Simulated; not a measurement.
Input file:

```
crystal:
  lattice:
    - [3.311945, 0.0, 0.0]
    - [0.0, 3.311945, 0.0]
    - [0.0, 0.0, 3.214055]
  atoms:
    - { symbol: Zr, position: [0.5, 0.5, 0.5] }
    - { symbol: Os, position: [0.0, 0.0, 0.0] }
basis:
  ecutwfc: 420
kpoints:
  mp_grid: { grid: [14, 14, 14] }
hamiltonian:
  xc: pbesol
scf:
  occupations: { method: gaussian, width: 0.15 }
output:
  forces: true
  stress: true
  eigenvalues: true
  write_density: true
  write_potential: true
  elf: true
  volumetric_format: npy
```

Launched as:

```sh
dft run input.yaml --threads 1 --pin off --max-ram 2560MiB --backend cpu --events-out ev --progress --plain --runs-dir out
```

Below, planes, directions and counts refer to the conventional cell (a = 3.31 Å, b = 3.31 Å, c = 3.21 Å, α = 90.00°, β = 90.00°, γ = 90.00°).

Space group P4/mmm; changed on purpose from its base cell (strain +0.015 along x and y, -0.015 along z, atoms carried along); computed pressure about −6 GPa in this cell; computed without spin polarisation.

All numbers below come from DFT PBEsol, scalar-relativistic, plane waves, PAW.

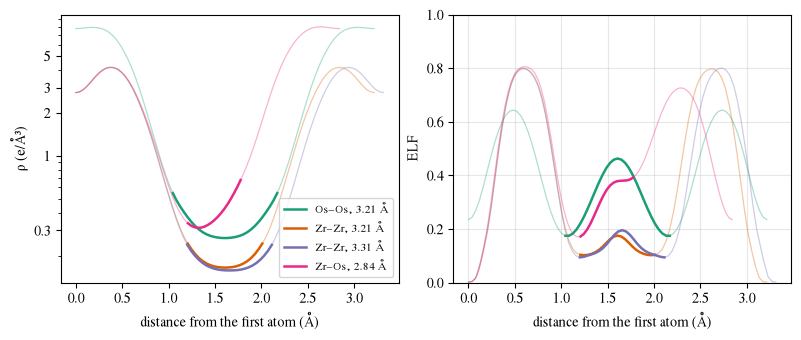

ZrOs. Valence electron density and ELF along straight lines between neighbouring atoms. Thin, pale parts lie inside the atomic spheres.

In a PAW calculation such maps are meaningful between the atoms, not at the nuclei.

### Compare the contacts.

Os–Os (3.21 Å): the density is about 0.27 e/Å³ at the midpoint; the ELF is about 0.45 at the midpoint.
Zr–Zr (3.21 Å): the density is about 0.16 e/Å³ at the midpoint; the ELF is about 0.20 at the midpoint (no localised pair shows between them).
Zr–Zr (3.31 Å): ρ is about 0.16 e/Å³ halfway; the ELF is about 0.20 at the midpoint (no shared electron pair shows on this line).
Zr–Os (2.84 Å): the density is about 0.33 e/Å³ at the midpoint; the ELF is about 0.30 at the midpoint.

The PBEsol single point behind this (2 atoms in its input) took 8.9 s of wall time on one thread of Arm Neoverse V2, with a peak memory of 0.42 GiB. The host was shared, so the time is rough. The program was a development build.
